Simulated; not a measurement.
The structure in question:

```xyz
12
Lattice="3.0495 0.0000 0.0000 -1.5248 2.6410 0.0000 0.0000 0.0000 18.6161" Properties=species:S:1:pos:R:3 pbc="T T T"
Cr    1.5248    0.8803   15.5134
Ag    0.0000    0.0000    0.0000
O     0.0000    1.7606   14.5204
O     0.0000    0.0000   16.5064
Cr    0.0000    1.7606    3.1027
Ag    1.5248    0.8803    6.2054
O     0.0000    0.0000    2.1097
O     1.5248    0.8803    4.0957
Cr    1.5248    2.6410    9.3080
Ag    0.0000    1.7606   12.4107
O     1.5248    0.8803    8.3150
O     0.0000    1.7606   10.3010
```

Question: What does this file describe?

Answer: Formula: CrAgO2. The space group is R-3m (No. 166); the lattice is rhombohedral (trigonal R). This arrangement goes by the name delafossite (3R) type. In the cell are 3 Cr, 3 Ag, 6 O, which makes 3 formula units. The Cr atoms are each bonded to six O in a distorted octahedral arrangement at 2.02 Å. The Ag atoms are each bonded to two O in a linear arrangement at 2.11 Å. The neighbours of O are three Cr and one Ag in a distorted tetrahedral arrangement (2.02 Å to Cr, 2.11 Å to Ag). Some metal-metal contacts may not be counted. The bonds build a three-dimensional framework.

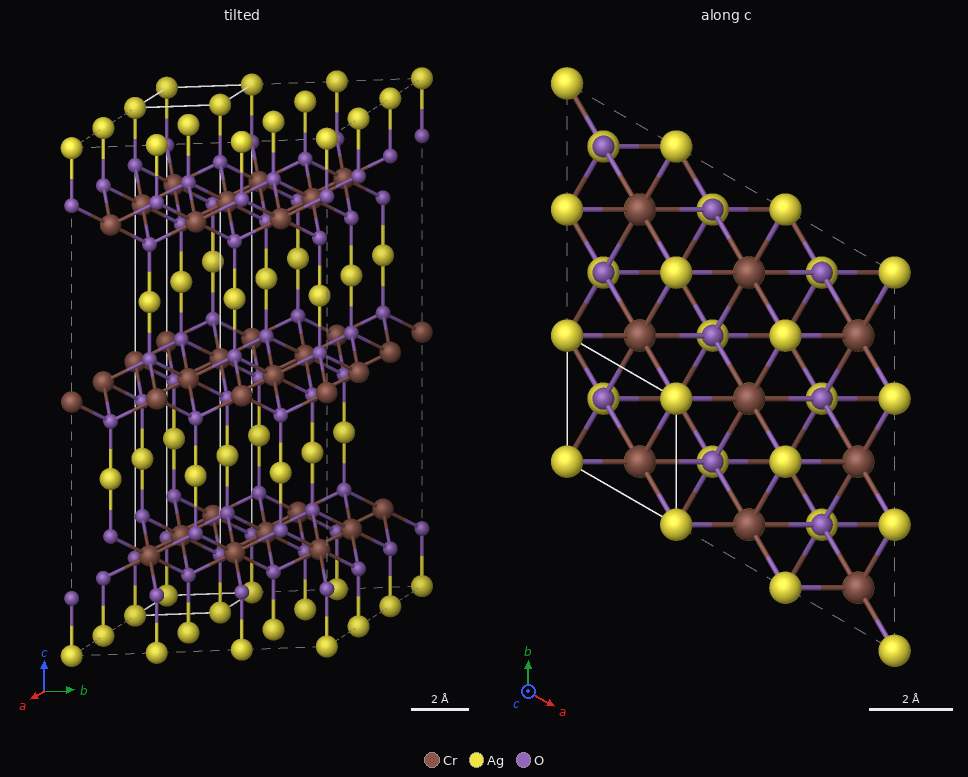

The crystal in a ball-and-stick representation, seen slightly off an axis and along the c axis. A 3×3×1 array of cells is drawn; the conventional unit cell has the solid edges.

Its origin is a structure as deposited in the Crystallography Open Database. The final geometry of a relaxation with the program, DFT PBE+U, scalar-relativistic, plane waves, PAW is shown.

The PBE+U cell relaxation behind this (8 atoms in its input) took 6.8 min (wall time) on one thread of Arm Neoverse V2, with a peak memory of 1.4 GiB. The command was `dft run input.yaml --threads 1 --pin off --max-ram 2560MiB --backend cpu --events-out ev --progress --plain --runs-dir out`. The host was shared, so the time is rough. The program was a development build.
